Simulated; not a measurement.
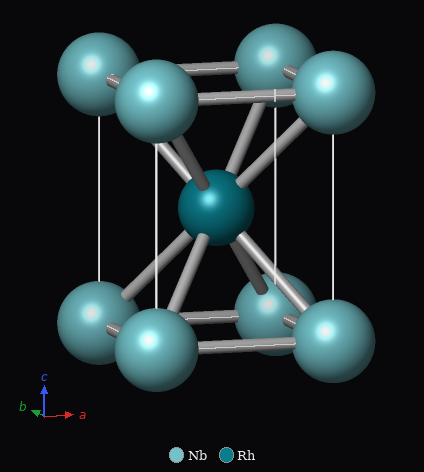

We look at a ball-and-stick model of the crystal slightly off an axis. Atoms at the boundary of the conventional unit cell (the box) are drawn once for each face, edge or corner they touch. Cell: a = 2.86 Å, b = 2.86 Å, c = 3.87 Å, α = 90.00°, β = 90.00°, γ = 90.00°.

The structure was taken from a structure as deposited in the Crystallography Open Database. Earlier steps of the study may have refined or changed the cell and positions. The program was used for an electronic-structure calculation on it.

**Summary of the structure:**

Its composition is NbRh. The atoms follow space group P4/mmm (No. 123); the Bravais lattice is primitive tetragonal. The prototype is CuAu (L1₀) type. Content of the cell: 1 Nb, 1 Rh (Z = 1). The Nb atoms are each bonded to eight Rh and four Nb in a cuboctahedral arrangement (about 2.8 Å to Rh, 2.9 Å to Nb). Around each Rh lie eight Nb and four Rh in a cuboctahedral arrangement (about 2.8 Å to Nb, 2.9 Å to Rh). The bonds build a three-dimensional framework.

The calculation used an electronic-structure code, DFT PBEsol, scalar-relativistic, plane waves, PAW, with a kinetic-energy cutoff of 420 eV, the zone sampled with 14×14×12 points, Gaussian smearing of 0.1 eV, no spin polarisation.

**Is the electronic structure metallic or gapped?**

A metal: bands cross the Fermi level.

**State the Bader charges by element.**

Nb +0.95 e; Rh -0.95 e.

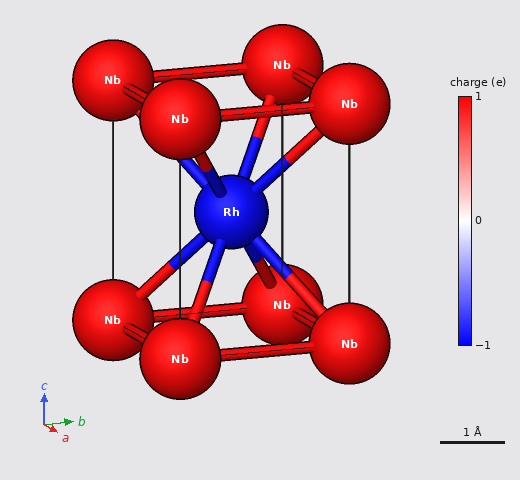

The atoms coloured by those charges. The run's cell of 2 atoms is drawn.

**Are forces and stress small enough to call this relaxed?**

No. All forces vanish to within 0.01 eV/Å. The pressure is -7.9 GPa, so the cell would contract.

Timing: the PBEsol single point behind this (2 atoms in its input) took 26 s on one thread of Arm Neoverse V2, with a peak memory of 0.5 GiB. The command was `dft run input.yaml --threads 1 --pin off --max-ram 2560MiB --backend cpu --events-out ev --progress --plain --runs-dir out`. The host was shared, and the program was a development build.
